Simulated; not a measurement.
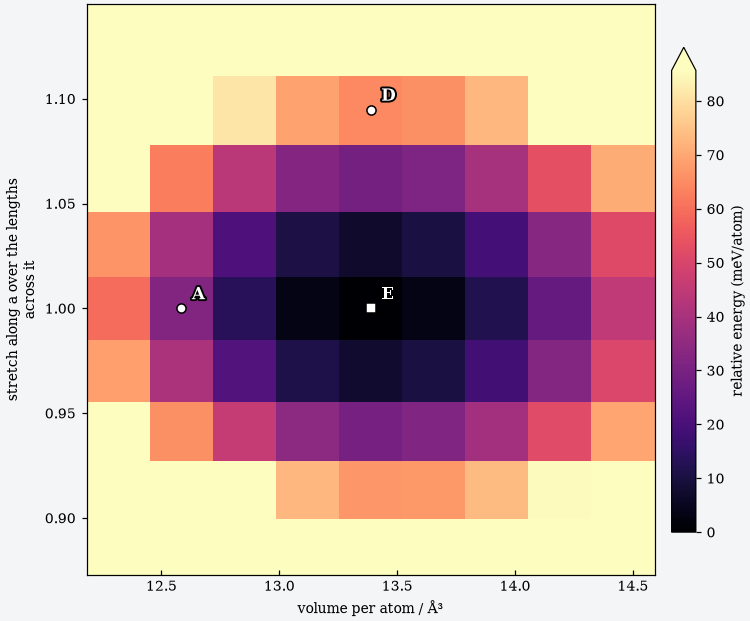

Al2Ru (Fddd, No. 70; 6 atoms in the cell). The energy is mapped over volume and the cell's shape. Coordinates scanned: (1) volume per atom; (2) stretch along a over the lengths across it, relative to the relaxed cell. Nothing is relaxed (fractional coordinates fixed). The scan uses a 9 × 9 grid. Points are written as (first, second). All energies are given in meV/atom relative to the lowest grid point. 45 points of the grid have a gap on the k-mesh. Computed with DFT LDA, scalar-relativistic, plane waves, PAW. Settings: cutoff 420 eV, k-mesh 10×10×10, gaussian smearing 0.03 eV, no spin polarisation.

Drawn: one coloured cell a grid point, one colour for all values above the top of the scale, lettered points.

What kind of point is each of A, D, E: minimum, saddle, maximum or slope?

A: on a slope; D: on a slope; E: minimum. (In these two coordinates alone; a stationary point may lie a little off the grid point.)

Rank the lettered points by energy, lowest first.

E (0 meV/atom), A (32 meV/atom), D (64 meV/atom).

PAW datasets: the set soft_1.

Time and hardware: the run behind this (6 atoms in its input) took 16 min on 4 threads of Arm Neoverse N1. The command was `dft run input.yaml --threads 4 --pin off --max-ram 8192MiB --backend cpu --events-out ev --progress --plain --runs-dir out`. The host was shared, and the program was a development build.
